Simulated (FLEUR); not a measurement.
## A series of single points on LaSe

System: LaSe (Fm-3m, 2 atoms in the cell).
Method: Kohn-Sham DFT of a periodic cell, PBE, all-electron, no spin polarisation (FLEUR MaX-R8.1 (later development tree)).

The 7 runs differ only in the geometry, by an even scaling of the cell at fixed fractional positions. The structure derives from an entry of the Crystallography Open Database.

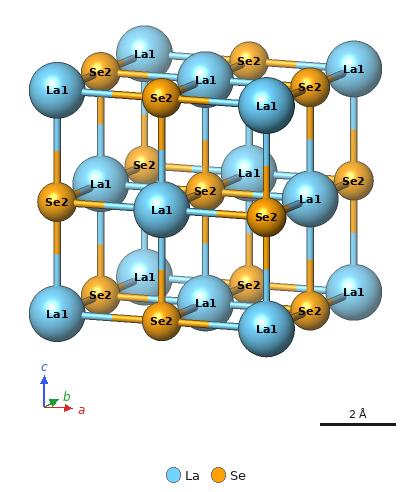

Figure 1. The structure of run 4 (ball-and-stick view of the cell 4 times as large as that of the calculation, set on its symmetry axes, seen slightly off an axis; atoms are numbered from 1 in the order of the input).

**Input of run 4**
```
<?xml version="1.0" encoding="UTF-8" standalone="no"?>
<fleurInput fleurInputVersion="0.39">
   <comment>
      LaSe                                                                                                
   </comment>
   <calculationSetup>
      <cutoffs Kmax="4.15" Gmax="12.9" GmaxXC="12.9" numbands="0"/>
      <scfLoop itmax="60" minDistance="0.00001" maxIterBroyd="15" imix="Anderson" alpha="0.05" precondParam="0.0" spinf="2.0" sdNocoIR="T"/>
      <coreElectrons ctail="T" frcor="F" kcrel="0" coretail_lmax="0"/>
      <xcFunctional name="pbe" relativisticCorrections="F"/>
      <magnetism jspins="1"/>
      <soc l_soc="F" theta="0.0" phi="0.0" spav="F"/>
      <expertModes spex="0" secvar="F"/>
      <geometryOptimization l_f="T" forcealpha="1.0" forcemix="BFGS" epsdisp="0.0005" epsforce="0.0002"/>
      <ldaU l_linMix="F" mixParam="0.05" spinf="1.0"/>
   </calculationSetup>
   <cell>
      <bzIntegration valenceElectrons="27.0" mode="hist" fermiSmearingEnergy="0.00183747">
         <kPointListSelection listName="default-1"/>
         <!-- k-points included here -->
         <xi:include xmlns:xi="http://www.w3.org/2001/XInclude" href="kpts.xml"> </xi:include>
      </bzIntegration>
      <!-- symmetry operations included here -->
      <xi:include xmlns:xi="http://www.w3.org/2001/XInclude" href="sym.xml"> </xi:include>
      <bulkLattice scale="1.0">
         <bravaisMatrix>
            <row-1>    0.0000000000000000     5.7258701575379991     5.7258701575379991</row-1>
            <row-2>    5.7258701575379991     0.0000000000000000     5.7258701575379991</row-2>
            <row-3>    5.7258701575379991     5.7258701575379991     0.0000000000000000</row-3>
         </bravaisMatrix>
      </bulkLattice>
   </cell>
   <atomSpecies>
      <species name="Lanthanum (La)" element="La" atomicNumber="57">
         <mtSphere radius="2.66" gridPoints="879" logIncrement="0.015"/>
         <atomicCutoffs lmax="11" lnonsphr="8"/>
         <electronConfig flipSpins="F">
            <coreConfig>(1s1/2) (2s1/2) (2p1/2) (2p3/2) (3s1/2) (3p1/2) (3p3/2) (4s1/2) (3d3/2) (3d5/2) (4p1/2) (4p3/2) (4d3/2) (4d5/2)</coreConfig>
            <valenceConfig>(5s1/2) (5p1/2) (5p3/2) (6s1/2) (5d3/2) (5d5/2)</valenceConfig>
            <stateOccupation state="(5d3/2)" spinUp="0.200000" spinDown="0.200000"/>
            <stateOccupation state="(5d5/2)" spinUp="0.300000" spinDown="0.300000"/>
         </electronConfig>
         <energyParameters s="6" p="5" d="5" f="4"/>
         <lo type="SCLO" l="0" n="5" eDeriv="0"/>
         <lo type="HELO" l="1" n="6" eDeriv="0"/>
         <lo type="HELO" l="1" n="6" eDeriv="1"/>
         <lo type="SCLO" l="2" n="5" eDeriv="2"/>
         <lo type="SCLO" l="3" n="4" eDeriv="2"/>
      </species>
      <species name="Selenium (Se)" element="Se" atomicNumber="34">
         <mtSphere radius="2.36" gridPoints="807" logIncrement="0.015"/>
         <atomicCutoffs lmax="10" lnonsphr="8"/>
         <electronConfig flipSpins="F">
            <coreConfig>(1s1/2) (2s1/2) (2p1/2) (2p3/2) (3s1/2) (3p1/2) (3p3/2)</coreConfig>
            <valenceConfig>(3d3/2) (3d5/2) (4s1/2) (4p1/2) (4p3/2)</valenceConfig>
            <stateOccupation state="(4p1/2)" spinUp="0.666667" spinDown="0.666667"/>
            <stateOccupation state="(4p3/2)" spinUp="1.333333" spinDown="1.333333"/>
         </electronConfig>
         <energyParameters s="4" p="4" d="4" f="4"/>
         <lo type="SCLO" l="2" n="3" eDeriv="0"/>
         <lo type="SCLO" l="0" n="4" eDeriv="2"/>
         <lo type="SCLO" l="1" n="4" eDeriv="2"/>
         <lo type="SCLO" l="3" n="4" eDeriv="2"/>
      </species>
   </atomSpecies>
   <atomGroups>
      <atomGroup species="Lanthanum (La)">
         <relPos label="                   1">.0000000000 .0000000000 .0000000000</relPos>
         <force calculate="T" relaxXYZ="TTT"/>
      </atomGroup>
      <atomGroup species="Selenium (Se)">
         <relPos label="                   2">1.000/2.000 1.000/2.000 1.000/2.000</relPos>
         <force calculate="T" relaxXYZ="TTT"/>
      </atomGroup>
   </atomGroups>
   <output dos="F" band="F" slice="F">
      <checks vchk="F" cdinf="F"/>
      <bandDOS minEnergy="-.5*Htr" maxEnergy="0.5*Htr" sigma="0.015" storeEVData="T"/>
      <vacuumDOS vacdos="F" integ="F" star="F" nstars="0" locx1="0.0" locy1="0.0" locx2="0.0" locy2="0.0" nstm="0" tworkf="0.0"/>
      <unfoldingBand unfoldBand="F" supercellX="1" supercellY="1" supercellZ="1"/>
      <plotting iplot="0" polar="F">
         <plot TwoD="T" vec1="  1.0  0.0  0.0" vec2="  0.0  1.0  0.0" vec3="  0.0  0.0  1.0" zero="  0.0  0.0  0.0" file="plot"/>
      </plotting>
      <chargeDensitySlicing numkpt="0" minEigenval="0.0" maxEigenval="0.0" nnne="0" pallst="F"/>
      <specialOutput eonly="F"/>
      <moessbauerParams electricFieldGradient="T" isomerShift="T" coreHyperfine="T" valenceHyperfine="T"/>
      <magneticCircularDichroism mcd="F" energyLo="-10.0" energyUp="0.0"/>
   </output>
  <!-- We include the file relax.xml here to enable relaxations (see documentation) -->
  <xi:include xmlns:xi="http://www.w3.org/2001/XInclude" href="relax.xml"> <xi:fallback/> </xi:include>
</fleurInput>
```

Command:
```bash
inpgen -f crystal.txt -profile fastHighL; fleur_MPI
```

Lattice vectors (Å) and fractional positions of run 4:
```
   0.000000    3.030000    3.030000
   3.030000    0.000000    3.030000
   3.030000    3.030000    0.000000
La  0.000000  0.000000  0.000000
Se  0.500000  0.500000  0.500000
```

Run 5 has the same physical settings and fractional positions; its lattice vectors (Å) are:
```
   0.000000    3.050067    3.050067
   3.050067    0.000000    3.050067
   3.050067    3.050067    0.000000
```

**Results, with one run withheld**

```csv
run,volume per atom (Å³),"free energy per atom, from the lowest run given (meV)"
1,26.149,46.81
2,26.705,25.52
3,27.262,10.84
4,27.818,2.11
5,28.374,?
6,28.931,0.00
7,29.487,5.57
```

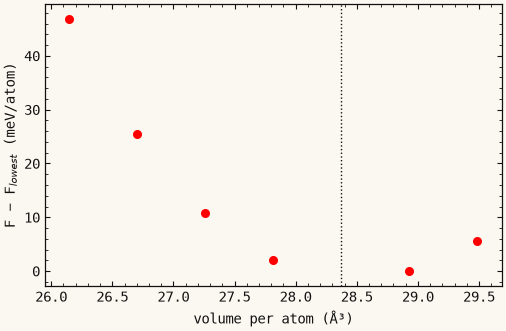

Figure 2. Free energy per atom of the runs given; the dotted line marks run 5.

Fit the runs given and predict run 5.

A cubic polynomial in V^(−2/3) (the Birch–Murnaghan form), fitted to the 6 runs given, misses them by under 0.01 meV per atom. With x = V^(−2/3) − 0.10927 Å⁻², it reads F = 3.6899 + 4963.7 x + 1.2131e+06 x² + 3.692e+06 x³ (meV per atom). At run 5 it gives −1.32 meV per atom, and the run itself gives −1.32. The fit has its minimum at 28.489 Å³ per atom, where V d²F/dV² gives 68.4 GPa: the bulk modulus at this level, since symmetry fixes the shape and the positions.

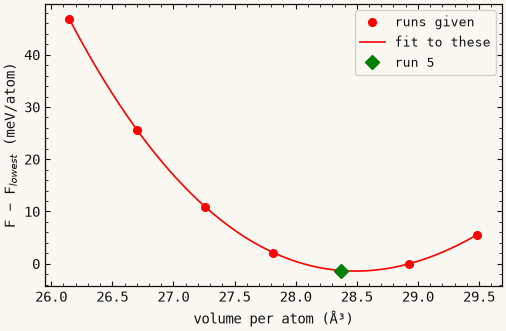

Figure 3. The fit and the withheld run.

**Output (run 5)**
```
Welcome to FLEUR        (www.flapw.de)
      MaX-Release 8.1          (www.max-centre.eu)

 ========== k-point set info ==========
 Selected k-point list: default-1
 k-point list type: mesh
 8 x 8 x 8
 Number of k points: 29

 ------------Calculation Setup---------------------------
 Number of MPI-tasks      :            1
 Number of PE/node        :            1
 Number of OMP-threads    :            1
 Most efficient MPI parallelization for:
           1          29
 Additional eigenvalue parallelization possible
 Number of basis functions:          547
 Approximate size of matrices (H+S) per k-point:         0.004 GB
 --------------------------------------------------------

 Iteration:     1   Distance:       4.24274430 me/bohr^3

 Iteration:     2   Distance:       3.96307027 me/bohr^3

 Iteration:     3   Distance:       1.77002858 me/bohr^3

 Iteration:     4   Distance:       0.75113626 me/bohr^3

 Iteration:     5   Distance:       0.69475879 me/bohr^3

 Iteration:     6   Distance:       0.22446222 me/bohr^3

 Iteration:     7   Distance:       0.14953077 me/bohr^3

 Iteration:     8   Distance:       0.05362806 me/bohr^3

 Iteration:     9   Distance:       0.01186086 me/bohr^3

 Iteration:    10   Distance:       0.01186248 me/bohr^3

 Iteration:    11   Distance:       0.00094774 me/bohr^3

 Iteration:    12   Distance:       0.00040697 me/bohr^3

 Iteration:    13   Distance:       0.00017176 me/bohr^3

 Iteration:    14   Distance:       0.00000620 me/bohr^3

 ********************************************************************
 Run finished successfully
 Stop message:
   all done
 ********************************************************************
```

Wall-clock times with 2 atoms in the input: PBE equation of state (6 runs), 42 to 49 s each; PBE single point, 66 s. They ran on one thread of Arm Neoverse V1. The times give a sense of scale, and aren't a controlled comparison. The hosts were shared, so the times are rough.
